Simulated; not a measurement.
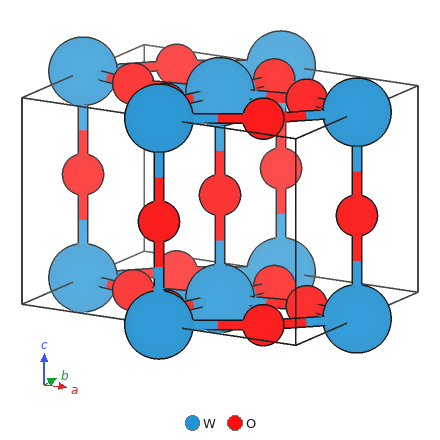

The system is WO₃ (P6/mmm, No. 191; 12 atoms in the cell); the picture shows the reference structure. The energy is mapped over a free internal coordinate and the cell. First axis: shift of O7 along [1 2 0] of the conventional cell, Cartesian (0 1 0), its symmetry partners moved as symmetry demands (measured in the relaxed cell). Second axis: c/a of the conventional cell at fixed volume. Nothing is relaxed (all other coordinates fixed). The grid has 9 × 9 points. Points are written as (first, second). All energies are given in meV/atom relative to the lowest grid point. All numbers below come from an electronic-structure code, DFT PBE, scalar-relativistic, plane waves, PAW. Settings: cutoff 520 eV, k-mesh 6×6×8 in the order of the run's cell vectors, gaussian smearing 0.05 eV, no spin polarisation.

Its coordinates:

```
CELL_PARAMETERS angstrom
7.44204 0.00000 0.00000
-3.72102 6.44500 0.00000
0.00000 0.00000 3.82611
ATOMIC_POSITIONS crystal
W 0.50000 0.00000 0.00000
W 0.50000 0.50000 0.00000
W 0.00000 0.50000 0.00000
O 0.50000 0.00000 0.50000
O 0.50000 0.50000 0.50000
O 0.00000 0.50000 0.50000
O 0.21451 0.42901 0.00000
O 0.78549 0.21451 0.00000
O 0.57099 0.78549 0.00000
O 0.78549 0.57099 0.00000
O 0.21451 0.78549 0.00000
O 0.42901 0.21451 0.00000
```

The input of one point:

```yaml
crystal:
  lattice:
    - [7.4420423809, 0.0, 0.0]
    - [-3.7210211905, 6.4449977579, 0.0]
    - [0.0, 0.0, 3.8261081244]
  atoms:
    - { symbol: W, position: [0.5, 0.0, 0.0] }
    - { symbol: W, position: [0.5, 0.5, 0.0] }
    - { symbol: W, position: [0.0, 0.5, 0.0] }
    - { symbol: O, position: [0.5, 0.0, 0.5] }
    - { symbol: O, position: [0.5, 0.5, 0.5] }
    - { symbol: O, position: [0.0, 0.5, 0.5] }
    - { symbol: O, position: [0.2145052468, 0.4290104936, 0.0] }
    - { symbol: O, position: [0.7854947532, 0.2145052468, 0.0] }
    - { symbol: O, position: [0.5709895064, 0.7854947532, 0.0] }
    - { symbol: O, position: [0.7854947532, 0.5709895064, 0.0] }
    - { symbol: O, position: [0.2145052468, 0.7854947532, 0.0] }
    - { symbol: O, position: [0.4290104936, 0.2145052468, 0.0] }
basis:
  ecutwfc: 520.0
kpoints:
  mp_grid: { grid: [6, 6, 8] }
hamiltonian:
  xc: pbe
  pseudopotentials: { kind: paw, paw: { folder: soft_1 } }
scf:
  occupations: { method: gaussian, width: 0.05 }
output:
  forces: true
  stress: true
  eigenvalues: true
  write_density: true
  write_potential: true
  elf: true
  volumetric_format: npy
```

Range: shift of O7 along [1 2 0] of the conventional cell, Cartesian (0 1 0), its symmetry partners moved as symmetry demands (measured in the relaxed cell) from −0.230 to 0.230 Å; c/a of the conventional cell at fixed volume from 0.447 to 0.581.

Q: Predict the map.

A: The lowest grid point is at (0.000 Å, 0.514). No other kind of well shows on this grid. The highest grid point, (−0.230 Å, 0.447), lies 616 meV/atom above the lowest. Round the minimum the valley is somewhat tilted: raising the first coordinate shifts the best value of the second coordinate downwards (coupling k₁₂/√(k₁₁k₂₂) about 0.3). The gap on the k-mesh is 0.7 eV at the lowest point and runs from 0.4 to 0.8 eV over the map.

| second ↓, first → | −0.230 | −0.172 | −0.115 | −0.058 | 0.000 | 0.058 | 0.115 | 0.172 | 0.230 |
| --- | --- | --- | --- | --- | --- | --- | --- | --- | --- |
| 0.581 | 280 | 232 | 208 | 205 | 226 | 269 | 337 | 432 | 559 |
| 0.564 | 218 | 164 | 132 | 121 | 133 | 167 | 226 | 312 | 430 |
| 0.547 | 177 | 116 | 76 | 58 | 62 | 88 | 139 | 217 | 325 |
| 0.531 | 158 | 91 | 45 | 20 | 16 | 35 | 77 | 147 | 247 |
| 0.514 | 167 | 95 | 43 | 11 | 0 | 11 | 46 | 107 | 199 |
| 0.497 | 209 | 132 | 74 | 36 | 19 | 23 | 51 | 104 | 188 |
| 0.481 | 291 | 210 | 147 | 103 | 79 | 77 | 98 | 144 | 220 |
| 0.464 | 423 | 337 | 270 | 221 | 191 | 183 | 197 | 237 | 305 |
| 0.447 | 616 | 527 | 455 | 401 | 366 | 352 | 360 | 393 | 454 |

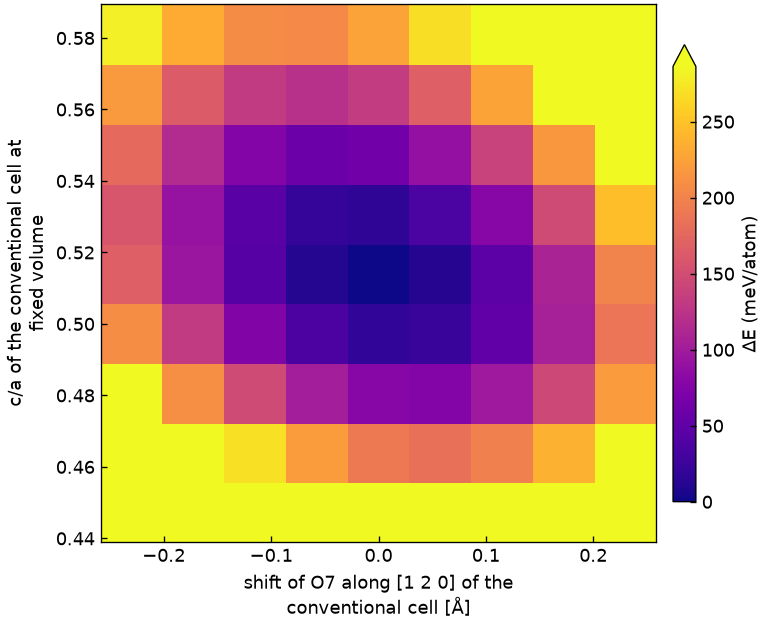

Drawn: one coloured cell a grid point, one colour for all values above the top of the scale.

Each point was launched as `dft run input.yaml --threads 4 --pin off --max-ram 8192MiB --backend cpu --events-out ev --progress --plain --runs-dir out`. Time for the 81 points that were run: 13 min on 4 threads of Arm Neoverse V2, with other jobs on the host.
